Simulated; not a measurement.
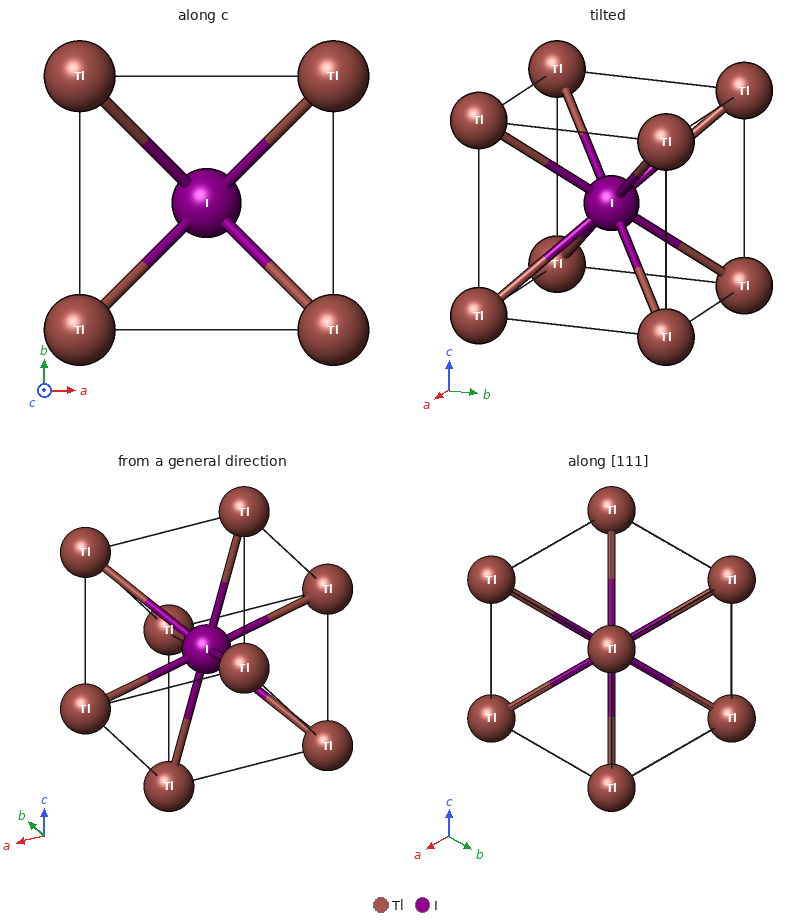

View along the c axis, slightly off an axis, from a general direction and along [111], drawn as a ball-and-stick model. Thin lines show the conventional unit cell, with boundary atoms drawn in all their periodic places.

Edges and angles: a = 4.20 Å, b = 4.20 Å, c = 4.20 Å, α = 90.00°, β = 90.00°, γ = 90.00°.

Sticks mark I–Tl up to 3.69 Å (cut-off distances).

What composition does the cell have?

TlI. The cell holds 1 Tl, 1 I, counting shared atoms by their share.

Identify the space group.

Pm-3m (No. 221), with Tl on 1a and I on 1b.

To which structure type does it belong?

Caesium chloride (CsCl, B2) type.

Origin of the cell: a structure as deposited in the Crystallography Open Database. Earlier steps of the study may have refined or changed the cell and positions. It went into a calculation with the program.

A run of the PBE+D3(BJ) single point behind this (2 atoms in its input) took 1.4 s of wall time on one thread of Arm Neoverse V1. The host was shared, and the program was a development build.
